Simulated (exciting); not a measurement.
# A series of single points on MgS

System: MgS (Fm-3m, 2 atoms in the cell).
Method: Kohn-Sham DFT of a periodic cell, PBEsol, all-electron LAPW+lo, shipped species files, no spin polarisation (exciting sodium).

The 7 runs differ only in the geometry, by an even scaling of the cell at fixed fractional positions. The structure derives from an entry of the Crystallography Open Database.

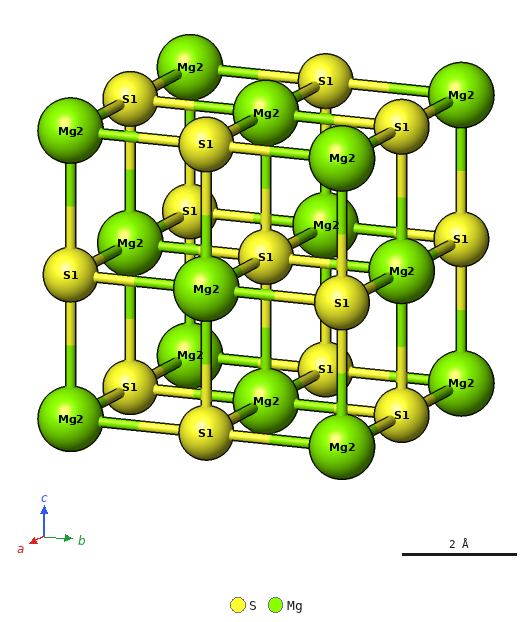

Figure 1. The structure of run 4 (ball-and-stick view of the cell 4 times as large as that of the calculation, set on its symmetry axes, seen slightly off an axis; atoms are numbered from 1 in the order of the input). An atom can appear more than once, as a periodic image.

**Input of run 4**
```
<input>
  <title>MgS</title>
  <structure speciespath="./" tshift="false">
    <crystal scale="1">
      <basevect>0.000000000000 4.916405972133 4.916405972133</basevect>
      <basevect>4.916405972133 0.000000000000 4.916405972133</basevect>
      <basevect>4.916405972133 4.916405972133 0.000000000000</basevect>
    </crystal>
    <species speciesfile="S.xml" rmt="1.9">
      <atom coord="0.500000000000 0.500000000000 0.500000000000"/>
    </species>
    <species speciesfile="Mg.xml" rmt="2">
      <atom coord="0.000000000000 0.000000000000 0.000000000000"/>
    </species>
  </structure>
  <groundstate do="fromscratch" ngridk="9 9 9" rgkmax="7.5" gmaxvr="14" lmaxapw="10" lmaxmat="10" lmaxvr="8" xctype="GGA_PBE_SOL" stype="Fermi Dirac" swidth="0.00183747" nempty="10" ValenceRelativity="iora*" epsengy="1e-05" epspot="1e-05" maxscl="60" tforce="true" outputlevel="normal"/>
</input>
```

Command:
```bash
OMP_NUM_THREADS=1 exciting_smp
```

Run 2 has the same physical settings and fractional positions; its lattice vectors (Å) are:
```
   0.000000    2.566488    2.566488
   2.566488    0.000000    2.566488
   2.566488    2.566488    0.000000
```

**Results, with one run withheld**

```csv
run,volume per atom (Å³),"free energy per atom, from the lowest run given (meV)",gap on the mesh (eV)
1,16.553,10.25,2.96
2,16.905,?,?
3,17.257,0.00,2.88
4,17.609,0.59,2.84
5,17.962,4.22,2.80
6,18.314,10.99,2.75
7,18.666,20.37,2.71
```

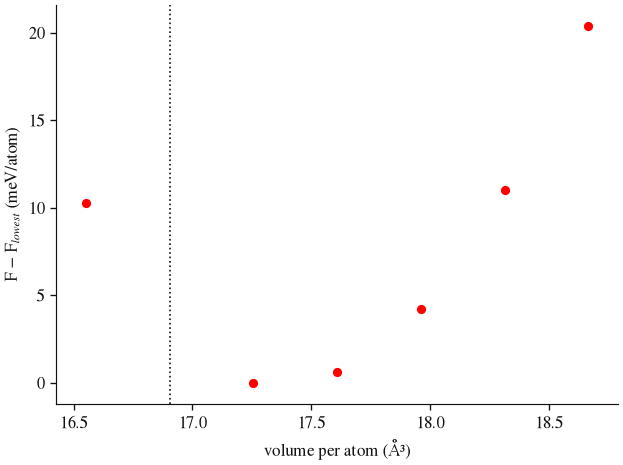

Figure 2. Free energy per atom of the runs given; the dotted line marks run 2.

Fit the runs given and predict run 2.

A cubic polynomial in V^(−2/3) (the Birch–Murnaghan form), fitted to the 6 runs given, misses them by at most 0.07 meV per atom. With x = V^(−2/3) − 0.14722 Å⁻², it reads F = 1.2104 − 1549.5 x + 4.2996e+05 x² − 2.0716e+05 x³ (meV per atom). At run 2 it gives 3.16 meV per atom, and the run itself gives 3.19. The fit has its minimum at 17.383 Å³ per atom, where V d²F/dV² gives 78 GPa: the bulk modulus at this level, since symmetry fixes the shape and the positions. The gap on the mesh goes, without turning, from 2.96 eV in run 1 to 2.71 eV in run 7; run 2 has 2.92 eV. These are gaps of this functional on this mesh, which can miss the band edges; they aren't the measured gap.

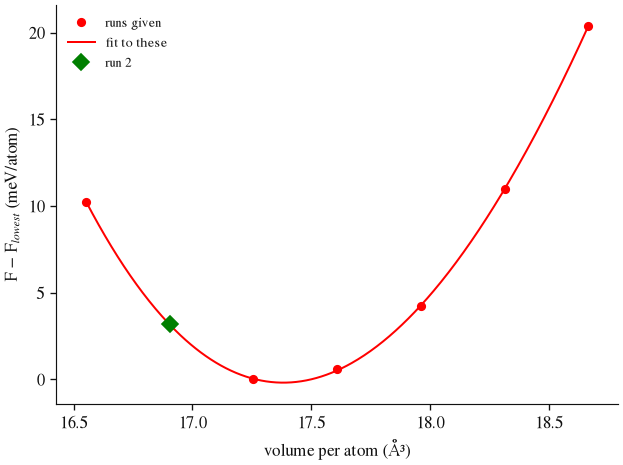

Figure 3. The fit and the withheld run.

**Some lines of the output (run 2)**
```
[...]
 Absolute change in total energy   (target) :  0.498140E-03  ( 0.100000E-04)
 Total energy                               :      -598.57820194
 Fermi energy                               :         0.22628018
 Estimated fundamental gap                  :         0.10729728
 Absolute change in total energy   (target) :  0.367491E-04  ( 0.100000E-04)
 Total energy                               :      -598.57821075
 Fermi energy                               :         0.22628004
 Estimated fundamental gap                  :         0.10729757
 Absolute change in total energy   (target) :  0.880895E-05  ( 0.100000E-04)
 Total energy                               :      -598.57820934
 Fermi energy                               :         0.22628005
 Estimated fundamental gap                  :         0.10729754
 Absolute change in total energy   (target) :  0.140345E-05  ( 0.100000E-04)
 Total energy                               :      -598.57820961
```

Wall-clock times with 2 atoms in the input: PBEsol single point, 28 s; PBEsol equation of state (6 runs), 26 to 31 s each. They ran on one thread of AMD EPYC 9R45 (Zen 5). The times give a sense of scale, and aren't a controlled comparison. The hosts were shared with other jobs.
